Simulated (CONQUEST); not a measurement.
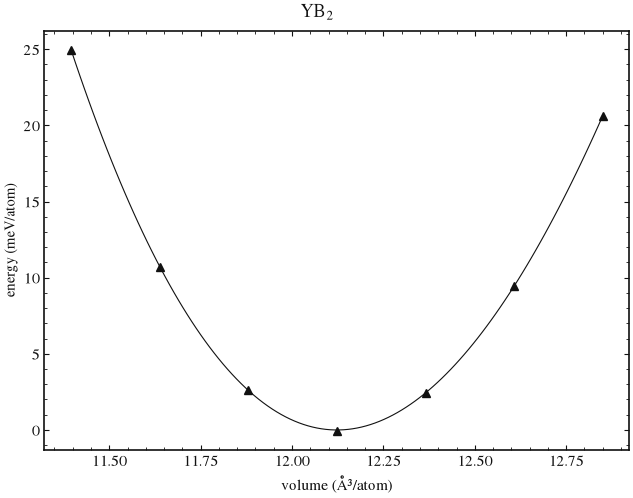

The figure shows the energy against volume for YB₂, space group P6/mmm (No. 191).

Cell as given: a = 3.304 Å, b = 3.846 Å, c = 5.723 Å, α = 90.00°, β = 90.00°, γ = 90.00°; 6 atoms.

Calculation (CONQUEST 1.3): DFT in numerical atomic orbitals with pseudopotentials, no spin polarisation; energies at scaled volumes of the given cell, shape and fractions fixed, counted from the fit's minimum, third-order Birch-Murnaghan fit. Level: PBE.

```tsv
setting	value
k mesh	8×7×5
occupations	Fermi–Dirac
smearing width	0.05 eV
potentials	PseudoDojo NC PBE
program settings	basis DZP, grid points 32,36,60
```

This calculation gives: equilibrium volume 12.12 Å³/atom and bulk modulus 166 GPa.

Now Y is replaced by Sc on all its sites, which gives ScB₂ in the same structure. The second calculation uses k mesh 8×8×5. Predict the effect.

The equilibrium volume falls from 12.12 to 10.08 Å³/atom (−17 %) and the bulk modulus rises from 166 to 192 GPa (+16 %).

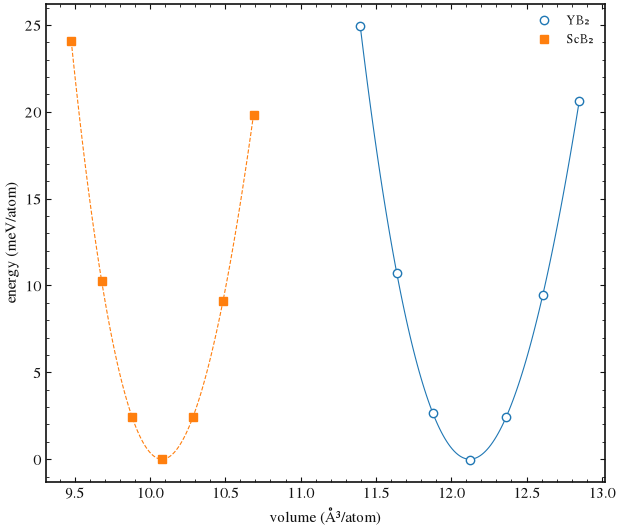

The two results together.

For both, limits of the calculation: the atomic fractions, and in a volume scan the shape, are frozen while scaling, which makes layered, chain and framework solids too stiff.

V0 and the bulk modulus come from third-order Birch–Murnaghan fits.

Time and hardware: two timed runs behind this (PBE equation of state) took 19 min of wall time each, on one thread of AMD EPYC 9R14 (Zen 4) or Intel Xeon Platinum 8488C (Sapphire Rapids). The hosts were shared with other jobs.
